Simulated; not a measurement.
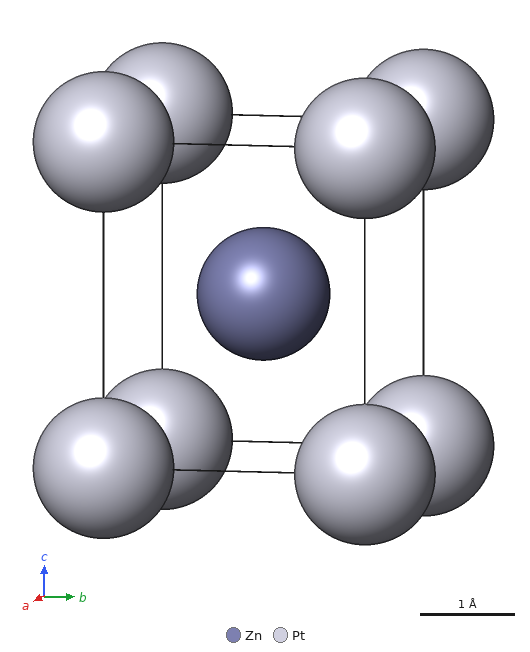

This is a symmetric starting cell of ZnPt. The picture is a spheres-only view of the cell of the calculation, seen slightly off an axis.

The calculation used DFT PBE, scalar-relativistic, plane waves, PAW. Set-up: plane-wave cutoff 420 eV; k-point mesh 14 × 14 × 12; occupations gaussian; smearing width 0.1 eV; no spin polarisation.

Now this is done to it. The cell is strained by +3.0 % along c and +1.5 % across it (volume +6.0 %), the atoms keeping their fractional coordinates. No relaxation follows. The starting cell wasn't computed here and needn't be at equilibrium, so pressure and forces aren't due to the change alone.

> What does the calculation give for the changed structure?

Among the bonded contacts that change: Pt–Zn 2.680 → 2.736 Å, Zn–Zn 2.864 → 2.906 Å, Pt–Pt 2.864 → 2.906 Å. The space group stays P4/mmm (No. 123). The pressure is −6.8 GPa (not all of it need come from the change, since the unchanged cell can be under pressure at this level too). The principal stresses (compression positive) are −7.3 GPa along c and −6.6 GPa across it. All forces vanish by symmetry.

Drawn alike, the variant:

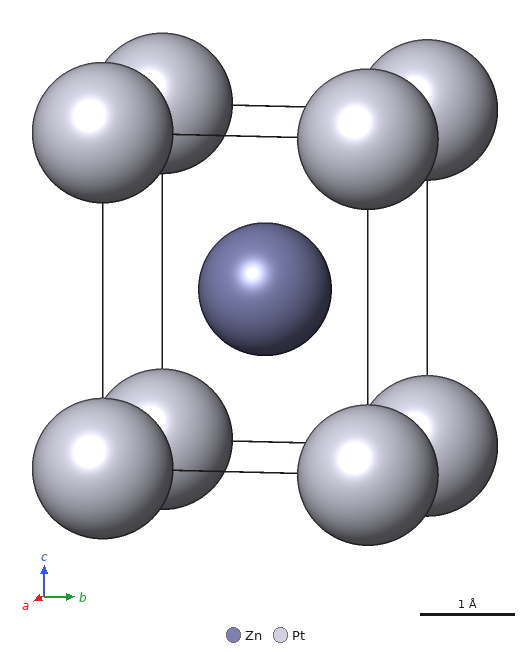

The PBE single point behind this (2 atoms in its input) needed 14 s of wall time on one thread (processor not recorded). The program was a development build.
